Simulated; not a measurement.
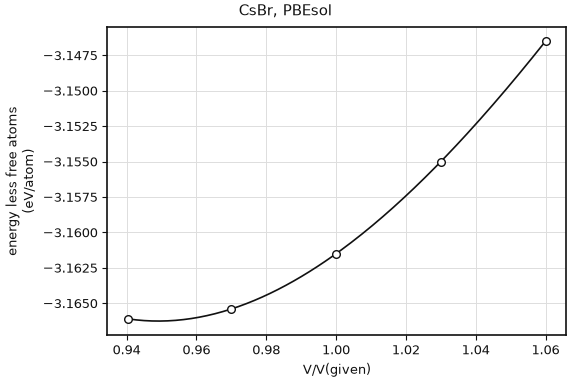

The picture above shows the energy less free atoms against V/V(given) for CsBr, space group Fm-3m (No. 225).

Structure:
```
Cs Br
1.0
     0.00000    3.66104    3.66104
     3.66104    0.00000    3.66104
     3.66104    3.66104    0.00000
Cs Br
1 1
Direct
  0.00000 0.00000 0.00000
  0.50000 0.50000 0.50000
```

Computed with an electronic-structure code: periodic Kohn-Sham DFT of a crystal at fixed atoms, scaled to the stated factor times the given cell; pressure positive in compression, energy less spherical unpolarised free atoms. Level: PBEsol.

```json
{"setting": "method", "value": "all-electron LAPW"}
{"setting": "relativity", "value": "scalar"}
{"setting": "k mesh", "value": "6×6×6"}
{"setting": "occupations", "value": "Fermi–Dirac"}
{"setting": "smearing width", "value": "0.02 eV"}
{"setting": "basis error target", "value": "0.5 (meV/atom)"}
{"setting": "nucleus", "value": "Gaussian"}
```

V(given) is 49.07 Å³/atom.

From this curve and the settings, what does the calculation give for the pressure at the same points?

The pressure falls from 0.112 GPa at V/V(given) 0.941 to −1.033 GPa at 1.060, and changes sign near 0.949.

```
V/V(given)  pressure (GPa)
     0.941           0.112
     0.970          -0.262
     1.000          -0.573
     1.030          -0.826
     1.060          -1.033
```

Keep in mind: no spin-orbit coupling on heavy atoms.

Timing: 5 timed runs behind this (inputs of 2 atoms) took 3.7 to 7.7 s of wall time each (median 3.9 s), on one thread (processor not recorded). The program was a development build.
